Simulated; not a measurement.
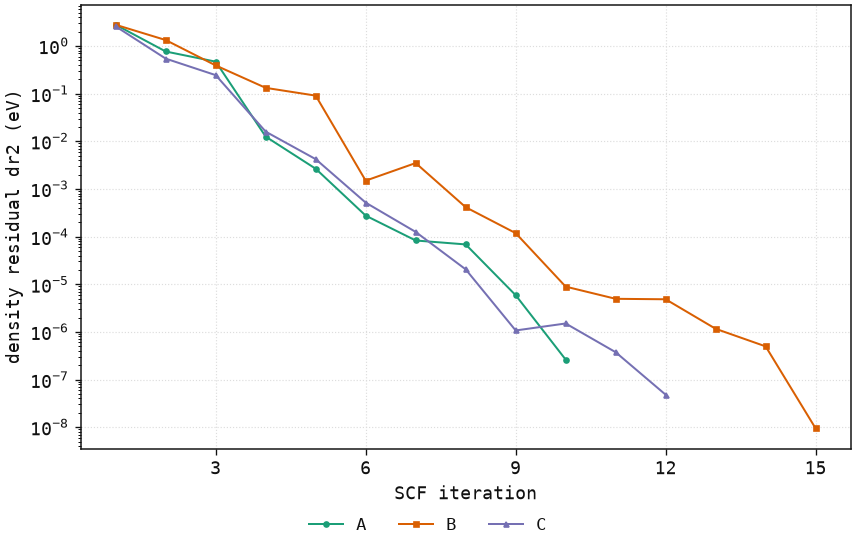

Several SCF runs on one cell, each with SCF settings of its own.
- system: Cr₂O₃ (R-3c, 10 atoms in the cell)
- method: unnamed code, DFT, PBE, PAW, plane waves, scalar-relativistic; cutoff 420 eV, 4×4×4 k-mesh, Fermi–Dirac smearing of 0.02 eV, collinear spins

> Match the curves to the settings.
1. Broyden, beta 0.4, magnetisation mixing 2.0
2. iteration limit 10
3. Broyden, beta 0.1, history 16, no preconditioner

A is 2 (iteration limit 10): it stopped unconverged after 10 (cut off while converging fast).
B is 3 (Broyden, beta 0.1, history 16, no preconditioner): it converged in 15 iterations.
C is 1 (Broyden, beta 0.4, magnetisation mixing 2.0): it converged in 12 iterations.

Cost: 3 timed runs behind this (inputs of 10 atoms; 1 unconverged or failed) lasted 9.4 to 12 s of wall time each, on 2 threads of Arm Neoverse V2. The hosts were shared, so the times are rough. The program was a development build.
